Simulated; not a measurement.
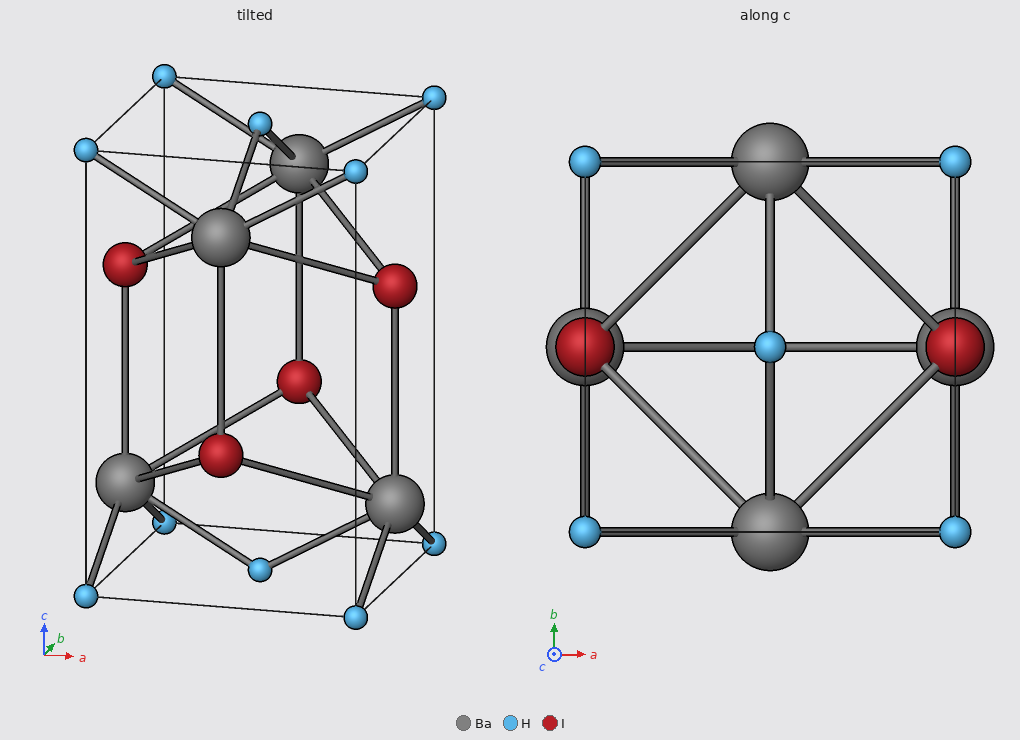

A ball-and-stick rendering, viewed slightly off an axis and along the c axis. The conventional unit cell is outlined; an atom on or near a face, edge or corner is repeated at each equivalent position.

BaHI, PbFCl type, space group P4/nmm (No. 129), a = 4.740 Å, b = 4.740 Å, c = 7.824 Å, α = 90.00°, β = 90.00°, γ = 90.00°. Provenance: a structure as deposited in the Crystallography Open Database. Earlier steps of the study, as a rule a relaxation of our own, may have changed the cell and positions, so they can lie some per cent off the listed ones. A calculation with the program used it as input.

This one geometry was computed with an electronic-structure code (DFT, plane waves, PAW) at three levels of theory: r2SCAN, HSE06 and PBE. It was relaxed beforehand with r2SCAN.

How does the band gap change with the level of theory?

Answer. PBE: a gap of 2.77 eV, direct; r2SCAN: a gap of 3.19 eV, direct; HSE06: a gap of 3.66 eV, direct.

Collect the results in a table.

Answer.
| level | cutoff (eV) | k-mesh of the run's cell | gap (eV) | pressure (GPa) |
| --- | --- | --- | --- | --- |
| r2SCAN | 500 | 6×6×4 | 3.19 | 0.0 |
| HSE06 | 420 | 4×4×2 | 3.66 | -0.1 |
| PBE | 420 | 6×6×4 | 2.77 | 0.1 |

Gaps are taken on the k-mesh or band path of each run.

Wall-clock times with 6 atoms in the input: PBE single point, 4.1 s; r2SCAN single point, 8.7 s; HSE06 single point, 69 s. They ran on 4 threads of Arm Neoverse V1. Launch command: `dft run input.yaml --threads 4 --pin off --max-ram 4608MiB --backend cpu --events-out ev --progress --plain --runs-dir out`. Each time covers all that its run computed. The hosts were shared, so the times are rough. The program was a development build.
